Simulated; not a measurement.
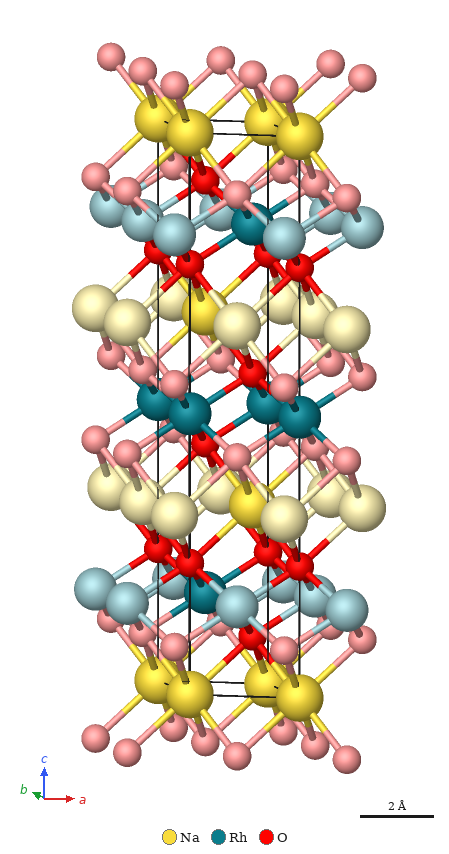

A ball-and-stick rendering, viewed slightly off an axis. The lines enclose the conventional unit cell; boundary atoms appear with their images. Every bond is drawn to its end, so some atoms lie outside the box, in fainter colours.

The box has a = 3.10 Å, b = 3.10 Å, c = 15.53 Å, α = 90.00°, β = 90.00°, γ = 120.00°.

Treated as bonds: Na–O up to 2.98 Å, O–Rh up to 2.61 Å (cut-off distances).

### Formula?

NaRhO2. The cell holds 3 Na, 3 Rh, 6 O, counting shared atoms by their share.

### What is O bonded to?

Each O has three Na and three Rh in a distorted octahedral arrangement (about 2.4 Å to Na, 2.1 Å to Rh).

### Describe the connectivity.

With all bonds counted the structure is a three-dimensional framework. Leaving out the bonds to Na, what remains is RhO2 layers parallel to (001).

The cell started as a structure as deposited in the Crystallography Open Database. Earlier steps of the study may have refined or changed the cell and positions. It was run through an electronic-structure code as a DFT input.

At this level of theory the cell isn't at rest (compressed, at 5 GPa), so its distances can differ from those at equilibrium, the more so the softer the solid.

The run behind this (4 atoms in its input) took 57 s on one thread (processor not recorded). The command was `dft run input.yaml --threads 1 --pin off --max-ram 3072MiB --backend cpu --events-out ev --progress --plain --runs-dir out`. The program was a development build.
